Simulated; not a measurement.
**Run report: FeN, geometry relaxation (part 1 of 2)**

The run: geometry relaxation of FeN (F-43m, 2 atoms in the cell). Method and program: DFT PBE, scalar-relativistic, plane waves, PAW, no spin polarisation.

The structure derives from a Materials Project entry. It belongs to a series of runs on one base structure; here: the second end member.

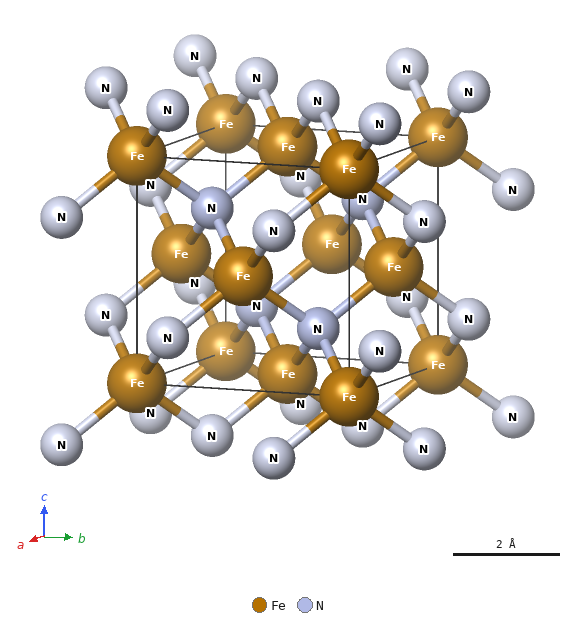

The starting structure (ball-and-stick view of the cell 4 times as large as that of the calculation, set on its symmetry axes, seen slightly off an axis; neighbours outside the cell are drawn fainter).

The input:
```yaml
crystal:
  lattice:
    - [0.0, 2.1708478985, 2.1708478985]
    - [2.1708478985, 0.0, 2.1708478985]
    - [2.1708478985, 2.1708478985, 0.0]
  atoms:
    - { symbol: Fe, position: [0.0, 0.0, 0.0] }
    - { symbol: "N", position: [0.75, 0.75, 0.75] }
basis:
  ecutwfc: 420
kpoints:
  mp_grid: { grid: [8, 8, 8] }
hamiltonian:
  xc: pbe
scf:
  occupations: { method: gaussian, width: 0.1 }
output:
  forces: true
  stress: true
  eigenvalues: true
relax:
  adjacent_minimum: "off"
  f_tol: 0.05
  max_steps: 80
  cell: { stress_tol: 0.5 }
```

Machine: 2 threads of Intel Xeon (Sapphire Rapids), 32 GiB of memory available, shared host.

Run as:
```bash
dft run input.yaml --threads 2 --pin off --max-ram 5120MiB --backend cpu --events-out ev --progress --plain --runs-dir out
```

Output:
```
Engine: dft, x86_64-unknown-linux-gnu
Pseudopotentials: kind: paw
Pseudopotential: Fe, paw, valence charge 16, recommended cutoff 420 eV (normal), Fe.paw
Pseudopotential: N, paw, valence charge 5, recommended cutoff 420 eV (normal), N.paw
Functional definition: PBE
  parameter kappa = 0.804
  parameter beta = 0.06672455060314922
  exchange = pbe_x(kappa = kappa, mu = beta*pi^2/3)
  correlation = pbe_c(beta = beta)
Crystal: 2 atoms, lattice volume = 20.461 Å³
Basis set: ecut = 420 eV, 411 PW (Γ), exchange–correlation on 48×48×48 points (8 copies of the dense FFT grid, shifted against one another)
Bands: 15, of which v1, the nominal top of the filled ones, is band 11 counted from 1 (10 counted from 0)
Symmetry: 24 space group operations
Space group: F-43m (ITA 216), of the structure as read, at distance tolerance 2.7e-5 Å
k-points: 29 of 512 (time reversal used)
Non-local potential: Fe, projectors of the file, l = 0: 3, l = 1: 2, l = 2: 3, l = 3: 1
Non-local potential: N, projectors of the file, l = 0: 2, l = 1: 2, l = 2: 1
PAW form: soft (Blöchl's): semilocal exchange-correlation on the pseudo side does not see the compensation charge
PAW one-centre angular grid: Fe, 590 points (default); XC on 64 Gauss nodes
PAW one-centre angular grid: N, 110 points (default); XC on 64 Gauss nodes
Initial density: superposition of atomic densities (neutral atoms: chi_scale 0, normalization atom), corrected by the library's trained network
Initial wavefunctions: pseudopotential atomic-orbital guess
Functional: x = pbe(κ = 0.804, μ = 0.2195149727645171), c = pbe(β = 0.06672455060314922)
SCF iter   1: F=—  HF=-4864.652701 eV  |F-HF|=—  |Δ(HF+E_count)|=         —  Δρ=4.64e-3  dr2=1.88e-3  ethr=1.77e-3  ⟨swp⟩=4.3  Hψ=1924  notcnv=0
preconditioner: auto → none  [metal: Δε(μ)=0.088 eV  Ē_g=10.294 eV  σ=0.100 eV  W_gap=0.43  n_scr=8 (ndim 8)  ℏωp=29.6 eV  f_vac=0.002  D(μ)=2.20/eV (n_scr^D=26)  sad-step TF]
SCF iter   2: F=—  HF=-4864.653274 eV  |F-HF|=—  |Δ(HF+E_count)|=   5.73e-4  Δρ=2.40e-3  dr2=4.73e-4  ethr=8.94e-6  ⟨swp⟩=2.1  Hψ=832  notcnv=0
SCF iter   3: F=—  HF=-4864.653441 eV  |F-HF|=—  |Δ(HF+E_count)|=   1.66e-4  Δρ=2.37e-4  dr2=8.29e-6  ethr=2.25e-6  ⟨swp⟩=2.3  Hψ=567  notcnv=0
SCF iter   4: F=—  HF=-4864.653432 eV  |F-HF|=—  |Δ(HF+E_count)|=   8.53e-6  Δρ=8.05e-5  dr2=5.22e-7  ethr=3.95e-8  ⟨swp⟩=2.8  Hψ=723  notcnv=0
iter 5 did not close the SCF: its close was put off for the readings that it lacked (scf_convergence_deferred on its scf_iter line)
SCF iter   5: F=-4864.653432 eV  HF=-4864.653433 eV  |F-HF|=7.29e-8  |Δ(HF+E_count)|=   2.34e-7  Δρ=2.96e-5  dr2=9.09e-8  ethr=2.49e-9  ⟨swp⟩=2.0  Hψ=611  notcnv=0
SCF iter   6: F=-4864.653433 eV  HF=-4864.653433 eV  |F-HF|=1.03e-9  |Δ(HF+E_count)|=   2.44e-8  Δρ=5.34e-6  dr2=2.15e-9  ethr=4.33e-10  ⟨swp⟩=4.0  Hψ=1624  notcnv=0
SCF 1 converged in 6 iterations: F = -4864.653433 eV  dr2 = 2.15e-9
  greatest PAW one-centre occupation: 1.000 electrons in one spin orbital (limit 2), on the Fe atom at site 0 (counted from 0), in its partial waves of l = 0
relax step   1: F+E_penalty+E_count = -4864.65343251 eV  Δ(F+E_penalty+E_count) = +0.000e0 eV  max|allowed force component| = 6.708e-17 eV/Å  Δτ_max = 0.0000 Å  P = -18.700 GPa  Ω = 20.461 Å³  (6 SCF iters, dr2 threshold 1.00e-7 eV, accepted)
Crystal: 2 atoms, lattice volume = 19.588 Å³
Basis set: ecut = 420 eV, 387 PW (Γ), exchange–correlation on 48×48×48 points (8 copies of the dense FFT grid, shifted against one another)
Initial density: handed on by an earlier stage of this run
Initial wavefunctions: those handed on with the density
iter 1 solved again at ethr=1.15e-4 eV; its pass at ethr=3.10e-3 eV (dr2=2.42e-2 eV) is discarded
SCF iter   1: F=—  HF=-4864.737880 eV  |F-HF|=—  |Δ(HF+E_count)|=         —  Δρ=1.21e-2  dr2=2.43e-2  ethr=1.15e-4  ⟨swp⟩=1.0  Hψ=2521  notcnv=0
preconditioner: auto → none  [metal: Δε(μ)=0.079 eV  Ē_g=10.641 eV  σ=0.100 eV  W_gap=0.40  n_scr=8 (ndim 8)  ℏωp=30.3 eV  f_vac=0.000  D(μ)=2.22/eV (n_scr^D=26)]
SCF iter   2: F=—  HF=-4864.735079 eV  |F-HF|=—  |Δ(HF+E_count)|=   2.80e-3  Δρ=5.31e-3  dr2=4.76e-3  ethr=1.15e-4  ⟨swp⟩=1.0  Hψ=435  notcnv=0
SCF iter   3: F=—  HF=-4864.734507 eV  |F-HF|=—  |Δ(HF+E_count)|=   5.71e-4  Δρ=3.58e-4  dr2=9.52e-6  ethr=2.27e-5  ⟨swp⟩=1.1  Hψ=445  notcnv=0
SCF iter   4: F=—  HF=-4864.734521 eV  |F-HF|=—  |Δ(HF+E_count)|=   1.41e-5  Δρ=1.25e-4  dr2=1.08e-6  ethr=4.53e-8  ⟨swp⟩=2.6  Hψ=742  notcnv=0
iter 5 did not close the SCF: its close was put off for the readings that it lacked (scf_convergence_deferred on its scf_iter line)
SCF iter   5: F=-4864.734522 eV  HF=-4864.734522 eV  |F-HF|=1.51e-8  |Δ(HF+E_count)|=   2.47e-7  Δρ=1.81e-5  dr2=2.04e-8  ethr=5.13e-9  ⟨swp⟩=2.0  Hψ=598  notcnv=0
SCF iter   6: F=-4864.734522 eV  HF=-4864.734522 eV  |F-HF|=8.64e-11  |Δ(HF+E_count)|=   2.20e-8  Δρ=2.57e-6  dr2=7.65e-10  ethr=9.72e-11  ⟨swp⟩=1.8  Hψ=1337  notcnv=0
SCF 2 converged in 6 iterations: F = -4864.734522 eV  dr2 = 7.65e-10
relax step   2: F+E_penalty+E_count = -4864.73452156 eV  Δ(F+E_penalty+E_count) = -8.109e-2 eV  max|allowed force component| = 4.857e-17 eV/Å  Δτ_max = 0.0000 Å  P = -9.544 GPa  Ω = 19.588 Å³  energy of the carried Pulay correction = +3.186e-3 eV  (6 SCF iters, dr2 threshold 2.00e-7 eV, accepted)
Crystal: 2 atoms, lattice volume = 18.755 Å³
Basis set: ecut = 420 eV, 339 PW (Γ), exchange–correlation on 48×48×48 points (8 copies of the dense FFT grid, shifted against one another)
iter 1 solved again at ethr=1.19e-4 eV; its pass at ethr=3.10e-3 eV (dr2=2.49e-2 eV) is discarded
SCF iter   1: F=—  HF=-4864.763300 eV  |F-HF|=—  |Δ(HF+E_count)|=         —  Δρ=1.25e-2  dr2=2.50e-2  ethr=1.19e-4  ⟨swp⟩=1.0  Hψ=2531  notcnv=0
preconditioner: auto → none  [metal: Δε(μ)=0.077 eV  Ē_g=10.993 eV  σ=0.100 eV  W_gap=0.39  n_scr=8 (ndim 8)  ℏωp=30.9 eV  f_vac=0.000  D(μ)=2.21/eV (n_scr^D=26)]
SCF iter   2: F=—  HF=-4864.760262 eV  |F-HF|=—  |Δ(HF+E_count)|=   3.04e-3  Δρ=5.47e-3  dr2=4.82e-3  ethr=1.19e-4  ⟨swp⟩=1.0  Hψ=435  notcnv=0
SCF iter   3: F=—  HF=-4864.759661 eV  |F-HF|=—  |Δ(HF+E_count)|=   6.01e-4  Δρ=4.08e-4  dr2=1.34e-5  ethr=2.29e-5  ⟨swp⟩=1.1  Hψ=451  notcnv=0
SCF iter   4: F=—  HF=-4864.759658 eV  |F-HF|=—  |Δ(HF+E_count)|=   2.53e-6  Δρ=1.46e-4  dr2=1.61e-6  ethr=6.39e-8  ⟨swp⟩=2.6  Hψ=698  notcnv=0
iter 5 did not close the SCF: its close was put off for the readings that it lacked (scf_convergence_deferred on its scf_iter line)
SCF iter   5: F=-4864.759658 eV  HF=-4864.759658 eV  |F-HF|=1.80e-8  |Δ(HF+E_count)|=   3.05e-7  Δρ=1.96e-5  dr2=3.33e-8  ethr=7.64e-9  ⟨swp⟩=2.5  Hψ=676  notcnv=0
SCF iter   6: F=-4864.759658 eV  HF=-4864.759658 eV  |F-HF|=1.92e-10  |Δ(HF+E_count)|=   3.21e-9  Δρ=1.78e-6  dr2=1.81e-10  ethr=1.59e-10  ⟨swp⟩=1.9  Hψ=1332  notcnv=0
SCF 3 converged in 6 iterations: F = -4864.759658 eV  dr2 = 1.81e-10
relax step   3: F+E_penalty+E_count = -4864.75965839 eV  Δ(F+E_penalty+E_count) = -2.514e-2 eV  max|allowed force component| = 5.667e-17 eV/Å  Δτ_max = 0.0000 Å  P = +1.524 GPa  Ω = 18.755 Å³  energy of the carried Pulay correction = +6.362e-3 eV  (6 SCF iters, dr2 threshold 2.00e-7 eV, accepted)
Crystal: 2 atoms, lattice volume = 18.858 Å³
iter 1 solved again at ethr=2.19e-6 eV; its pass at ethr=3.10e-3 eV (dr2=4.61e-4 eV) is discarded
SCF iter   1: F=—  HF=-4864.759804 eV  |F-HF|=—  |Δ(HF+E_count)|=         —  Δρ=1.66e-3  dr2=4.44e-4  ethr=2.19e-6  ⟨swp⟩=2.1  Hψ=2446  notcnv=0
preconditioner: auto → none  [metal: Δε(μ)=0.086 eV  Ē_g=10.935 eV  σ=0.100 eV  W_gap=0.42  n_scr=8 (ndim 8)  ℏωp=30.8 eV  f_vac=0.000  D(μ)=2.15/eV (n_scr^D=26)]
SCF iter   2: F=—  HF=-4864.759752 eV  |F-HF|=—  |Δ(HF+E_count)|=   5.14e-5  Δρ=7.35e-4  dr2=8.84e-5  ethr=2.12e-6  ⟨swp⟩=1.0  Hψ=435  notcnv=0
SCF iter   3: F=—  HF=-4864.759748 eV  |F-HF|=—  |Δ(HF+E_count)|=   4.15e-6  Δρ=5.61e-5  dr2=2.26e-7  ethr=4.21e-7  ⟨swp⟩=1.2  Hψ=464  notcnv=0
iter 4 did not close the SCF: its close was put off for the readings that it lacked (scf_convergence_deferred on its scf_iter line)
SCF iter   4: F=-4864.759748 eV  HF=-4864.759748 eV  |F-HF|=1.02e-8  |Δ(HF+E_count)|=   9.03e-8  Δρ=1.90e-5  dr2=2.46e-8  ethr=1.08e-9  ⟨swp⟩=2.5  Hψ=735  notcnv=0
iter 5 did not close the SCF: its close was put off for the readings that it lacked (scf_convergence_deferred on its scf_iter line)
SCF iter   5: F=-4864.759748 eV  HF=-4864.759748 eV  |F-HF|=2.54e-10  |Δ(HF+E_count)|=   5.06e-9  Δρ=4.04e-6  dr2=1.06e-9  ethr=1.17e-10  ⟨swp⟩=2.1  Hψ=598  notcnv=0
SCF iter   6: F=-4864.759748 eV  HF=-4864.759748 eV  |F-HF|=1.82e-12  |Δ(HF+E_count)|=  7.30e-10  Δρ=6.79e-7  dr2=4.34e-11  ethr=5.06e-12  ⟨swp⟩=1.1  Hψ=1193  notcnv=0
SCF 4 converged in 6 iterations: F = -4864.759748 eV  dr2 = 4.34e-11
relax step   4: F+E_penalty+E_count = -4864.75974809 eV  Δ(F+E_penalty+E_count) = -8.970e-5 eV  max|allowed force component| = 4.510e-17 eV/Å  Δτ_max = 0.0000 Å  P = +0.004 GPa  Ω = 18.858 Å³  energy of the carried Pulay correction = +5.959e-3 eV  (6 SCF iters, dr2 threshold 2.00e-7 eV, accepted)
Basis set: ecut = 420 eV, 339 PW (Γ), exchange–correlation on 40×40×40 points (8 copies of the dense FFT grid, shifted against one another)
Initial wavefunctions: pseudopotential atomic-orbital guess (no wavefunctions were taken with the density)
iter 1 solved again at ethr=4.10e-8 eV; its pass at ethr=3.10e-3 eV (dr2=8.60e-6 eV) is discarded
SCF iter   1: F=—  HF=-4864.755495 eV  |F-HF|=—  |Δ(HF+E_count)|=         —  Δρ=4.16e-4  dr2=5.87e-6  ethr=4.10e-8  ⟨swp⟩=3.0  Hψ=3262  notcnv=0
preconditioner: auto → none  [metal: Δε(μ)=0.085 eV  Ē_g=10.937 eV  σ=0.100 eV  W_gap=0.41  n_scr=8 (ndim 8)  ℏωp=30.8 eV  f_vac=0.000  D(μ)=2.16/eV (n_scr^D=26)]
SCF iter   2: F=—  HF=-4864.755506 eV  |F-HF|=—  |Δ(HF+E_count)|=   1.04e-5  Δρ=2.02e-4  dr2=1.21e-6  ethr=2.79e-8  ⟨swp⟩=2.1  Hψ=562  notcnv=0
SCF iter   3: F=—  HF=-4864.755518 eV  |F-HF|=—  |Δ(HF+E_count)|=   1.18e-5  Δρ=1.81e-5  dr2=2.15e-8  ethr=5.78e-9  ⟨swp⟩=2.1  Hψ=592  notcnv=0
iter 4 did not close the SCF: its close was put off for the readings that it lacked (scf_convergence_deferred on its scf_iter line)
SCF iter   4: F=-4864.755518 eV  HF=-4864.755518 eV  |F-HF|=1.04e-9  |Δ(HF+E_count)|=   1.02e-8  Δρ=5.25e-6  dr2=1.54e-9  ethr=1.03e-10  ⟨swp⟩=2.0  Hψ=708  notcnv=0
iter 5 did not close the SCF: its close was put off for the readings that it lacked (scf_convergence_deferred on its scf_iter line)
SCF iter   5: F=-4864.755518 eV  HF=-4864.755518 eV  |F-HF|=8.37e-11  |Δ(HF+E_count)|=   1.38e-9  Δρ=1.31e-6  dr2=9.01e-11  ethr=7.33e-12  ⟨swp⟩=2.2  Hψ=611  notcnv=0
SCF iter   6: F=-4864.755518 eV  HF=-4864.755518 eV  |F-HF|=1.82e-12  |Δ(HF+E_count)|=  1.06e-10  Δρ=1.72e-7  dr2=1.75e-12  ethr=1.00e-12  ⟨swp⟩=2.1  Hψ=1298  notcnv=0
SCF 5 converged in 6 iterations: F = -4864.755518 eV  dr2 = 1.75e-12
relax step   5: F+E_penalty+E_count = -4864.75551762 eV  Δ(F+E_penalty+E_count) = +4.230e-3 eV  max|allowed force component| = 4.337e-17 eV/Å  Δτ_max = 0.0000 Å  P = -0.303 GPa  Ω = 18.858 Å³  stress off target by 3.03e-1 GPa  SCF on the basis re-selected at this cell (its energy is not comparable with the rows above)  (6 SCF iters)
```

Timing: the PBE cell relaxation behind this (2 atoms in its input) needed 3.5 s (wall time) on 2 threads of Intel Xeon Platinum 8488C (Sapphire Rapids). The machine was shared, so the time is rough. The program was a development build.
